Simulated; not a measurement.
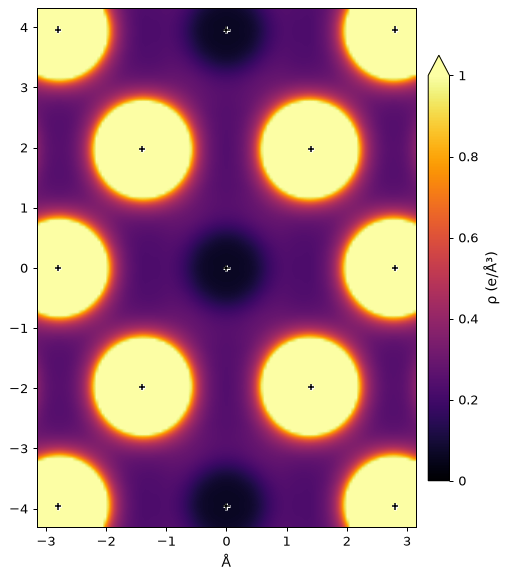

The valence charge density (pseudo) on a plane through atoms (crosses mark nuclei in the plane).

Method: DFT PBEsol, scalar-relativistic, plane waves, PAW.

Candidates:
A. Ta$_{2}$Si, a = 6.14 Å, b = 6.14 Å, c = 5.04 Å, α = 90.00°, β = 90.00°, γ = 90.00°. Space group I4/mcm; a cell that goes back to a database of computed crystals (as listed there, or changed since), not necessarily the ambient phase.
B. AlNi$_{3}$, a = 5.60 Å, b = 5.60 Å, c = 5.60 Å, α = 90.00°, β = 90.00°, γ = 90.00°. Space group Fm-3m; a cell that goes back to a database of computed crystals (as listed there, or changed since), not necessarily the ambient phase; computed without spin polarisation.

**Which system is this?**

Candidate B: AlNi$_{3}$ on the (101) plane of the conventional cell, which holds Al and Ni. Al–Ni (2.43 Å): the density is about 0.32 e/Å³ at the midpoint. Ni–Ni (2.43 Å): ρ at the midpoint is about 0.36 e/Å³.

Wall-clock times: PBEsol single point (4 atoms), 8.9 s on one thread of Intel Xeon at 2.7 GHz; PBEsol cell relaxation (6 atoms), 2.1 min on one thread of Arm Neoverse V1. Each time covers all that its run computed. The hosts were shared with other jobs. The program was a development build.
